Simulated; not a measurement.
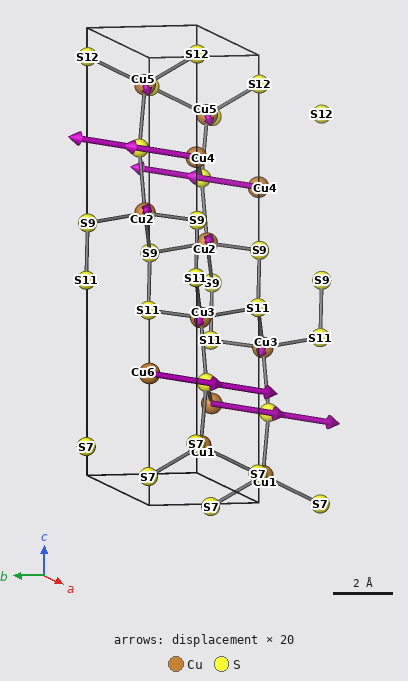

A relaxation of a crystal of CuS (built on the database_63 type). The starting structure is drawn; purple arrows show the displacements (the part carried along by the change of the cell is left out), magnified 20 times.

The picture is a ball-and-stick view of the cell of the calculation, repeated 2 × 1 × 1 with one cell outlined, seen from a free direction.

Case: structure listed in a database for this formula (Cmcm, No. 63).

These are results of an electronic-structure code, DFT PBE, scalar-relativistic, plane waves, PAW, not measurements.

Input file:
```yaml
crystal:
  lattice:
    - [1.87706396, -3.27556308, 0.0]
    - [1.87706396, 3.27556308, 0.0]
    - [0.0, 0.0, 16.29290774]
  atoms:
    - { symbol: Cu, position: [0.66203024, 0.33796976, 0.10661858] }
    - { symbol: Cu, position: [0.33796976, 0.66203024, 0.60661858] }
    - { symbol: Cu, position: [0.66203024, 0.33796976, 0.39338142] }
    - { symbol: Cu, position: [0.63602702, 0.36397298, 0.75] }
    - { symbol: Cu, position: [0.33796976, 0.66203024, 0.89338142] }
    - { symbol: Cu, position: [0.36397298, 0.63602702, 0.25] }
    - { symbol: S, position: [0.99584799, 0.00415201, 0.06423351] }
    - { symbol: S, position: [0.69521872, 0.30478128, 0.25] }
    - { symbol: S, position: [0.00415201, 0.99584799, 0.56423351] }
    - { symbol: S, position: [0.30478128, 0.69521872, 0.75] }
    - { symbol: S, position: [0.99584799, 0.00415201, 0.43576649] }
    - { symbol: S, position: [0.00415201, 0.99584799, 0.93576649] }
basis:
  ecutwfc: 420
kpoints:
  mp_grid: { grid: [12, 12, 4] }
hamiltonian:
  xc: pbe
scf:
  occupations: { method: gaussian, width: 0.1 }
output:
  forces: true
  stress: true
  eigenvalues: true
relax:
  adjacent_minimum: "off"
  f_tol: 0.01
  max_steps: 80
  cell: { stress_tol: 0.05 }
```

Command:
```bash
dft run input.yaml --threads 4 --pin off --max-ram 8192MiB --backend cpu --events-out ev --progress --plain --runs-dir out
```

What did the optimiser do to the structure, and how much energy did it gain?

Answer. The energy falls by 4.8 meV per atom in 7 accepted moves (8 points after the start). The largest force component goes from 0.19 to 0.00095 eV/Å. Pressure: 2.79 GPa at the start and −0.01 GPa at the end. At 1 point the geometry stayed and the basis and grid were re-selected for the new cell (energy shift of 0.2 meV per atom at most each time). The largest moves relative to the cell, 0.14 Å, are those of Cu4 and Cu6. Cu6 goes along [1 −1 0]. By element the largest moves are Cu 0.14 Å, S 0.14 Å. Cell: a = b 3.775 → 3.816 Å (+1.1 %), c 16.293 → 16.443 Å (+0.9 %), γ 120.4° → 120.5°. Volume +2.9 %. Near-neighbour distances that change, for instance: Cu1–S7 2.293 → 2.325 Å, S7–S12 2.094 → 2.123 Å, Cu1–S7 (another image) 2.277 → 2.301 Å, Cu4–S10 2.178 → 2.201 Å. Bond angles that change, for instance: Cu1–S8–Cu3 169.4° → 162.3°, Cu1–S8–Cu6 84.7° → 81.1°, S9–Cu2–S10 102.2° → 98.9°. The space group stays Cmcm (No. 63).

The PBE cell relaxation behind this (12 atoms in its input) took 6.2 min of wall time on 4 threads of Intel Xeon at 2.7 GHz, with a peak memory of 1.9 GiB. The host was shared with other jobs. The program was a development build.
